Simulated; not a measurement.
# KYS2: single points about a listed cell

Aim: see how energy, forces, stress and gap of KYS2 answer to random distortions, further strains and shifts, swapped elements, distortions that keep the symmetry, other functionals. Nothing is relaxed unless a step says so.

Method: DFT PBE, scalar-relativistic, plane waves, PAW.

1 further run of the same task is left out (set aside as unsound or not needed).

**1. The system as given**

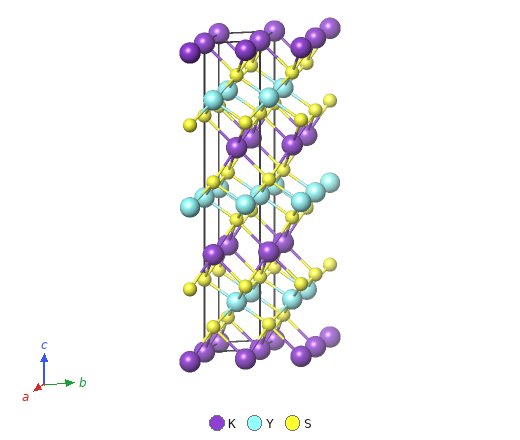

The starting structure, seen slightly off an axis (potassium purple, yttrium teal, sulfur yellow). 2×2×1 cells are drawn. Atoms on the faces are drawn again on the opposite ones. The cell drawn here is the conventional one.

As a file:

```
CELL_PARAMETERS angstrom
2.01080 1.16094 7.29467
-2.01080 1.16094 7.29467
0.00000 -2.32187 7.29467
ATOMIC_POSITIONS crystal
K 0.00000 0.00000 0.00000
Y 0.50000 0.50000 0.50000
S 0.23444 0.23444 0.23444
S 0.76556 0.76556 0.76556
```

The structure comes from the Crystallography Open Database.

**2. Random moves and strain, cell strained**

What differs from the listed cell: strain xx, yy, zz, yz, xz, xy = -1.3, -2.8, -2.9, +0.0, +0.6, -0.9 %; atoms moved by 0.15 Å root mean square, at most 0.17 Å.

input.yaml reads:

```yaml
crystal:
  lattice:
    - [2.0151886846, 1.1099382112, 7.0944764404]
    - [-1.9527239107, 1.1455293798, 7.0715935309]
    - [0.0620552431, -2.2585313524, 7.0835225788]
  atoms:
    - { symbol: K, position: [-0.0326635672, -0.0074895132, 0.0271353565] }
    - { symbol: "Y", position: [0.5076773245, 0.4813544743, 0.5264685597] }
    - { symbol: S, position: [0.2701305799, 0.2141479, 0.217370437] }
    - { symbol: S, position: [0.7548556628, 0.811987139, 0.7290256468] }
basis:
  ecutwfc: 420
kpoints:
  mp_grid: { grid: [9, 9, 9] }
hamiltonian:
  xc: pbe
scf:
  occupations: { method: gaussian, width: 0.02 }
output:
  forces: true
  stress: true
  eigenvalues: true
  populations: true
```

What it wrote (excerpt; [...] marks lines left out):

```text
Warning: RAYON_NUM_THREADS=1 ignored (pool sized by the plan → 1); use --threads N
[...]
Pseudopotentials: kind: paw
Pseudopotential: K, paw, valence charge 9, recommended cutoff 420 eV (normal), K.paw
Pseudopotential: Y, paw, valence charge 11, recommended cutoff 420 eV (normal), Y.paw
Pseudopotential: S, paw, valence charge 6, recommended cutoff 420 eV (normal), S.paw
Functional definition: PBE
[...]
Crystal: 4 atoms, lattice volume = 95.162 Å³
Basis set: ecut = 420 eV, 1885 PW (Γ), FFT grids on a1−a3, a2−a3, a2, exchange–correlation on 54×54×100 points (8 copies of the dense FFT grid, shifted against one another)
Bands: 20, of which v1, the nominal top of the filled ones, is band 16 counted from 1 (15 counted from 0)
Symmetry: 1 space group operations
Space group: P1 (ITA 1), of the structure as read, at distance tolerance 4.6e-5 Å
k-points: 365 of 729 (time reversal used)
[...]
SCF iter   1: F=—  HF=-7197.729284 eV  |F-HF|=—  |Δ(HF+E_count)|=         —  Δρ=8.73e-4  dr2=7.85e-4  ethr=1.77e-3  ⟨swp⟩=6.4  Hψ=38177  notcnv=0
[...]
SCF iter   6: F=-7197.726727 eV  HF=-7197.726727 eV  |F-HF|=9.82e-9  |Δ(HF+E_count)|=   1.65e-7  Δρ=2.76e-6  dr2=1.11e-8  ethr=3.13e-10  ⟨swp⟩=5.0  Hψ=31203  notcnv=0
[...]
SCF converged after 6 iterations
Free energy (F): -7197.726727 eV
[...]
E sigma→0 (E₀):  -7197.726727 eV
Fermi energy:    7.631671 eV
[...]
--- Forces (eV/Å), atoms counted from 1 ---
  atom   1  K      0.20580729     0.36296030     0.66195231
  atom   2  Y     -0.38517174     1.13101641    -1.59466891
  atom   3  S     -0.68545851    -0.85366306     1.11071177
  atom   4  S      0.86482103    -0.64030480    -0.17798944
[...]
--- Stress (GPa, compression-positive) ---
        6.036961      -0.362169      -2.341350
       -0.362169       8.559670      -0.664293
       -2.341350      -0.664293       7.712822
  P = ⅓ Tr σ = 7.4365 GPa (74.365 kbar)
--- Band table (eV; the first three rows and the last of 365) ---
  k-point 0: bands = ["-34.6504", "-22.4010", "-14.8183", "-14.6407", "-14.6118", "-6.2557", "-5.8377", "-5.8345", "-5.1918", "-3.7924", "3.2195", "4.3753", "4.5585", "6.1058", "6.3343", "6.5867", "9.8178", "10.1672", "10.2768", "10.7007"]
[...]
--- Löwdin populations: 4 sites ---
  site symbol       q [e]
     0      K      8.2672
     1      Y     10.3709
     2      S      6.5951
     3      S      6.6376
  spilling = 0.004041 (of n_electrons = 32.000000)
```

Wall time 69 s (1 thread of an Arm CPU, shared host); peak memory 0.77 GiB.

By site:

```csv
atom,Löwdin electrons
K1,8.27
Y2,10.37
S3,6.60
S4,6.64
```

**3. A random distortion, cell strained**

The change: strain xx, yy, zz, yz, xz, xy = +6.2, +2.3, +4.1, -0.6, +0.5, -0.7 %; atoms moved by 0.15 Å root mean square, at most 0.18 Å.

input.yaml reads:

```yaml
crystal:
  lattice:
    - [2.1656436565, 1.1264040609, 7.5966382902]
    - [-2.1043313875, 1.1553998039, 7.575122725]
    - [0.0557671845, -2.4205484882, 7.6079615141]
  atoms:
    - { symbol: K, position: [-0.0342698787, 0.0034414709, 0.0287871914] }
    - { symbol: "Y", position: [0.4602221016, 0.5208745636, 0.5233709804] }
    - { symbol: S, position: [0.2699382147, 0.2036064224, 0.2320907521] }
    - { symbol: S, position: [0.8041081268, 0.7720761075, 0.7157539474] }
basis:
  ecutwfc: 420
kpoints:
  mp_grid: { grid: [9, 9, 9] }
hamiltonian:
  xc: pbe
scf:
  occupations: { method: gaussian, width: 0.02 }
output:
  forces: true
  stress: true
  eigenvalues: true
  populations: true
```

What it wrote:

```text
Warning: RAYON_NUM_THREADS=1 ignored (pool sized by the plan → 1); use --threads N
basis.fft_grid_basis auto: the FFT boxes are laid along the combinations [[1, 0, -1], [0, 1, -1], [0, 1, 0]] of the cell's own vectors, 4.127, 4.178 and 7.946 Å long. The dense box has 30×30×54 points. Along the cell's own vectors, as sized, it would have 54×54×54, 3.24 times as many. basis.fft_grid_basis: typed keeps the cell's own vectors: state it where this run's energies or levels are differenced outside the engine with another run's, or held beside a run that keeps those vectors.
Engine: dft, aarch64-unknown-linux-gnu
[... 5 set-up lines as earlier in the session ...]
  parameter kappa = 0.804
  parameter beta = 0.06672455060314922
  exchange = pbe_x(kappa = kappa, mu = beta*pi^2/3)
  correlation = pbe_c(beta = beta)
Crystal: 4 atoms, lattice volume = 115.460 Å³
Basis set: ecut = 420 eV, 2249 PW (Γ), FFT grids on a1−a3, a2−a3, a2, exchange–correlation on 60×60×108 points (8 copies of the dense FFT grid, shifted against one another)
Bands: 20, of which v1, the nominal top of the filled ones, is band 16 counted from 1 (15 counted from 0)
[... 1 set-up line as earlier in the session ...]
Space group: P1 (ITA 1), of the structure as read, at distance tolerance 4.9e-5 Å
k-points: 365 of 729 (time reversal used)
Non-local potential: K, projectors of the file, l = 0: 3, l = 1: 2, l = 2: 2
Non-local potential: Y, projectors of the file, l = 0: 3, l = 1: 2, l = 2: 2, l = 3: 1
Non-local potential: S, projectors of the file, l = 0: 2, l = 1: 2, l = 2: 2
PAW form: soft (Blöchl's): semilocal exchange-correlation on the pseudo side does not see the compensation charge
PAW one-centre angular grid: K, 110 points (default); XC on 64 Gauss nodes
PAW one-centre angular grid: Y, 590 points (default); XC on 64 Gauss nodes
PAW one-centre angular grid: S, 110 points (default); XC on 64 Gauss nodes
Initial density: superposition of atomic densities (neutral atoms: chi_scale 0, normalization atom), corrected by the library's trained network
Initial wavefunctions: pseudopotential atomic-orbital guess
Functional: x = pbe(κ = 0.804, μ = 0.2195149727645171), c = pbe(β = 0.06672455060314922)
SCF iter   1: F=—  HF=-7197.881288 eV  |F-HF|=—  |Δ(HF+E_count)|=         —  Δρ=7.45e-4  dr2=7.43e-4  ethr=1.77e-3  ⟨swp⟩=6.6  Hψ=36639  notcnv=0
preconditioner: auto → Resta (q_TF=auto, 2.203 Å⁻¹)  ε∞=3.6  [insulator: Δε(μ)=2.526 eV  Ē_g=10.098 eV  σ=0.020 eV  W_gap=1.00  n_scr=24 (ndim 8)  ℏωp=16.2 eV  f_vac=0.040  D(μ)=0.00/eV (n_scr^D=0)  ε∞_Penn≈3.6]
SCF iter   2: F=—  HF=-7197.879988 eV  |F-HF|=—  |Δ(HF+E_count)|=   1.30e-3  Δρ=3.50e-4  dr2=1.31e-4  ethr=2.32e-6  ⟨swp⟩=2.4  Hψ=17123  notcnv=0
SCF iter   3: F=—  HF=-7197.880068 eV  |F-HF|=—  |Δ(HF+E_count)|=   8.07e-5  Δρ=1.26e-4  dr2=2.05e-5  ethr=4.10e-7  ⟨swp⟩=2.0  Hψ=9510  notcnv=0
SCF iter   4: F=—  HF=-7197.880109 eV  |F-HF|=—  |Δ(HF+E_count)|=   4.12e-5  Δρ=4.19e-5  dr2=3.40e-6  ethr=6.39e-8  ⟨swp⟩=2.0  Hψ=9682  notcnv=0
SCF iter   5: F=—  HF=-7197.880111 eV  |F-HF|=—  |Δ(HF+E_count)|=   1.33e-6  Δρ=1.20e-5  dr2=2.23e-7  ethr=1.06e-8  ⟨swp⟩=2.9  Hψ=12108  notcnv=0
```

It took 82 s on 1 thread of an Arm CPU, shared host.

Time ran out before the run ended; nothing from it is used below.

**4. A distortion of lower symmetry**

What differs from the listed cell: strain xx, yy, zz, yz, xz, xy = +1.8, -5.1, +4.0, -0.8, +1.4, -6.0 %; atoms moved by 0.25 Å root mean square, at most 0.27 Å.

input.yaml reads:

```yaml
crystal:
  lattice:
    - [2.0777531545, 0.9234757512, 7.6036260074]
    - [-2.0174833274, 1.1647718093, 7.5486105062]
    - [0.2391034297, -2.2611312395, 7.6036324448]
  atoms:
    - { symbol: K, position: [0.0527578078, 0.0, -0.0527578078] }
    - { symbol: "Y", position: [0.4386671277, 0.5, 0.5613328723] }
    - { symbol: S, position: [0.26872301, 0.1593099596, 0.2601479455] }
    - { symbol: S, position: [0.7398520545, 0.8406900404, 0.73127699] }
basis:
  ecutwfc: 420
kpoints:
  mp_grid: { grid: [9, 9, 9] }
hamiltonian:
  xc: pbe
scf:
  occupations: { method: gaussian, width: 0.02 }
output:
  forces: true
  stress: true
  eigenvalues: true
  populations: true
```

What it wrote:

```text
Warning: 1 symmetry operations that the atoms keep within the bar at which the run's group was sought (crystal.symmetry.tolerance 1.0e-5, or twice it) were not taken beside the 1 unitary ones that the detection took (of a slab, those that keep its plane). If the more symmetric cell is meant, write the vectors of crystal.lattice to more decimals, or, with the positions in fractional coordinates, give it by lengths and angles (which lays the cell in the standard orientation, to which the deck's other Cartesian keys then refer), with the lengths that are meant to be equal typed equal, the angles likewise, and each angle that the symmetry fixes typed at its exact value (of a frozen-density pass: in the run whose state it reads). The detection then takes those 1 too, where the atoms keep them as a group. The lattice (crystal.lattice as typed, or as saved on a frozen-density pass laid at its state's geometry) misses each of them by more than the tolerance, the farthest off changing a squared length by the fraction 1.6e-5. The run does not impose them: its cell is that one, or, where this deck is also told that its lattice was moved onto its group, that cell laid onto the operations that were taken. If the cell is strained on purpose, what lies past the tolerance is rightly left out.
Warning: RAYON_NUM_THREADS=1 ignored (pool sized by the plan → 1); use --threads N
basis.fft_grid_basis auto: the FFT boxes are laid along the combinations [[1, 0, -1], [0, 1, -1], [0, 1, 0]] of the cell's own vectors, 3.677, 4.103 and 7.900 Å long. The dense box has 25×30×54 points. Along the cell's own vectors, as sized, it would have 54×54×54, 3.89 times as many. basis.fft_grid_basis: typed keeps the cell's own vectors: state it where this run's energies or levels are differenced outside the engine with another run's, or held beside a run that keeps those vectors.
[... 10 set-up lines as earlier in the session ...]
Crystal: 4 atoms, lattice volume = 102.267 Å³
Basis set: ecut = 420 eV, 2001 PW (Γ), FFT grids on a1−a3, a2−a3, a2, exchange–correlation on 50×60×108 points (8 copies of the dense FFT grid, shifted against one another)
Bands: 20, of which v1, the nominal top of the filled ones, is band 16 counted from 1 (15 counted from 0)
[... 1 set-up line as earlier in the session ...]
Space group: P1 (ITA 1), of the structure as read, at distance tolerance 4.7e-5 Å
k-points: 365 of 729 (time reversal used)
[... 10 set-up lines as earlier in the session ...]
SCF iter   1: F=—  HF=-7197.476334 eV  |F-HF|=—  |Δ(HF+E_count)|=         —  Δρ=9.20e-4  dr2=7.01e-4  ethr=1.77e-3  ⟨swp⟩=6.5  Hψ=37942  notcnv=0
preconditioner: auto → Resta (q_TF=auto, 2.248 Å⁻¹)  ε∞=3.7  [insulator: Δε(μ)=1.822 eV  Ē_g=10.532 eV  σ=0.020 eV  W_gap=1.00  n_scr=24 (ndim 8)  ℏωp=17.2 eV  f_vac=0.041  D(μ)=0.00/eV (n_scr^D=0)  ε∞_Penn≈3.7]
SCF iter   2: F=—  HF=-7197.474210 eV  |F-HF|=—  |Δ(HF+E_count)|=   2.12e-3  Δρ=4.91e-4  dr2=2.05e-4  ethr=2.19e-6  ⟨swp⟩=2.1  Hψ=17170  notcnv=0
SCF iter   3: F=—  HF=-7197.474371 eV  |F-HF|=—  |Δ(HF+E_count)|=   1.61e-4  Δρ=1.45e-4  dr2=2.79e-5  ethr=6.41e-7  ⟨swp⟩=2.3  Hψ=11391  notcnv=0
SCF iter   4: F=—  HF=-7197.474408 eV  |F-HF|=—  |Δ(HF+E_count)|=   3.69e-5  Δρ=5.59e-5  dr2=3.01e-6  ethr=8.73e-8  ⟨swp⟩=2.0  Hψ=9513  notcnv=0
SCF iter   5: F=—  HF=-7197.474410 eV  |F-HF|=—  |Δ(HF+E_count)|=   2.20e-6  Δρ=1.46e-5  dr2=2.48e-7  ethr=9.39e-9  ⟨swp⟩=2.0  Hψ=11833  notcnv=0
```

Run time: 53 s. Hardware: 1 thread of an Arm CPU, shared host.

The run hit its time limit, so its numbers aren't used.

[end of part 1 of 2]
